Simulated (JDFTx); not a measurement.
# A series of single points on KCl

System: KCl (Pm-3m, 2 atoms in the cell).
Method: Kohn-Sham DFT of a periodic cell, LDA, PseudoDojo-SR-LDA-0.4.1-standard, no spin polarisation (JDFTx 1.7.0 (patched build)).

The 7 runs differ only in the geometry, by an even scaling of the cell at fixed fractional positions. The structure derives from a Materials Project entry.

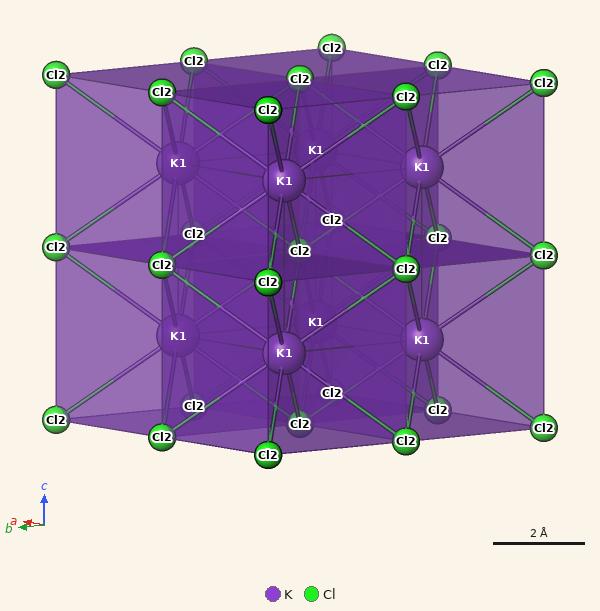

Figure 1. The structure of run 4 (polyhedral view of the cell of the calculation, seen at an oblique angle; polyhedra are completed across the faces of the cell; atoms are numbered from 1 in the order of the input). An atom can appear more than once, as a periodic image.

## Input file of run 4
```
include KCl.lattice
coords-type Lattice
include KCl.ionpos

ion-species pseudo/K.upf
ion-species pseudo/Cl.upf
elec-cutoff 36 288
elec-ex-corr lda-PW
kpoint-folding 7 7 7
elec-smearing Fermi 0.0018374661
elec-n-bands 14
electronic-SCF nIterations 100 energyDiffThreshold 1e-09
electronic-minimize nIterations 30 energyDiffThreshold 1e-7
forces-output-coords Cartesian

dump-name run.$VAR
dump End Ecomponents EigStats BandEigs Kpoints Forces Stress
```

## File KCl.lattice of run 4
```
lattice \
    7.2550289788     0.0000000000     0.0000000000 \
    0.0000000000     7.2550289788     0.0000000000 \
    0.0000000000     0.0000000000     7.2550289788
```

## File KCl.ionpos of run 4
```
ion K      0.0000000000     0.0000000000     0.0000000000 1
ion Cl     0.5000000000     0.5000000000     0.5000000000 1
```

Command:
```bash
jdftx -c 2 -i KCl.in -o KCl.out
```

Run 3 differs from it as follows:
```diff
-    7.2550289788     0.0000000000     0.0000000000 \
-    0.0000000000     7.2550289788     0.0000000000 \
-    0.0000000000     0.0000000000     7.2550289788
+    7.2063360419     0.0000000000     0.0000000000 \
+    0.0000000000     7.2063360419     0.0000000000 \
+    0.0000000000     0.0000000000     7.2063360419
```

## Results, with one run withheld

| run | volume per atom (Å³) | free energy per atom, from the lowest run given (meV) | pressure (GPa) | gap on the mesh (eV) |
| --- | --- | --- | --- | --- |
| 1 | 26.596 | 0.00 | −2.30 | 4.65 |
| 2 | 27.162 | 8.70 | −2.63 | 4.56 |
| 3 | 27.728 | ? | ? | ? |
| 4 | 28.294 | 29.25 | −3.17 | 4.39 |
| 5 | 28.860 | 40.80 | −3.38 | 4.31 |
| 6 | 29.426 | 53.05 | −3.57 | 4.23 |
| 7 | 29.991 | 65.89 | −3.72 | 4.16 |

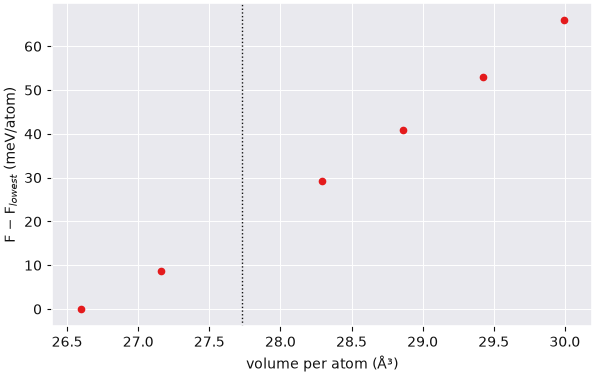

Figure 2. Free energy per atom of the runs given; the dotted line marks run 3.

Fit the runs given and predict run 3.

A cubic polynomial in V^(−2/3) (the Birch–Murnaghan form), fitted to the 6 runs given, misses them by at most 0.01 meV per atom. With x = V^(−2/3) − 0.10757 Å⁻², it reads F = 30.237 − 7849.3 x + 2.8677e+05 x² + 1.2792e+06 x³ (meV per atom). At run 3 it gives 18.50 meV per atom, and the run itself gives 18.50. The slope of the fit gives a pressure −dF/dV of −2.91 GPa there, and the run prints −2.92 GPa. The fit has no minimum inside this range. The gap on the mesh goes, without turning, from 4.65 eV in run 1 to 4.16 eV in run 7; run 3 has 4.47 eV. These are gaps of this functional on this mesh, which can miss the band edges; they aren't the measured gap.

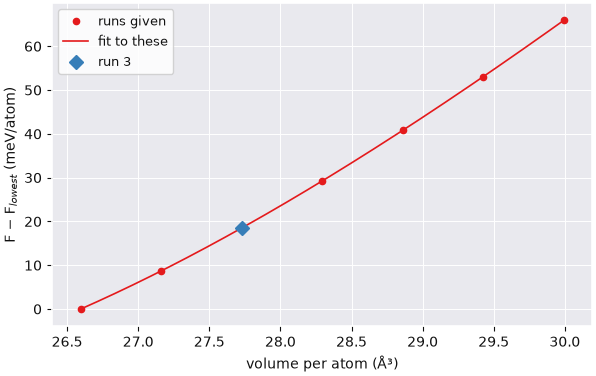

Figure 3. The fit and the withheld run.

## Some lines of the output (run 3)
```
[...]
unit cell volume = 374.234
     Etot =      -43.6630338959017195
        F =      -43.6630338959017195
	HOMO-LUMO gap: +0.164280
	Optical gap  : +0.171318 at state 0 ( [ +0.000000 +0.000000 +0.000000 ] spin 0 )
```

Notes on the run: WARNING: large normalization error in atomic orbital 2s (integral: 0.983987).

Timing: 7 timed runs behind this (LDA equation of state; inputs of 2 atoms) took 28 to 32 s of wall time each (median 29 s), on 2 threads of Arm Neoverse V1. The hosts were shared with other jobs, which can slow a run.
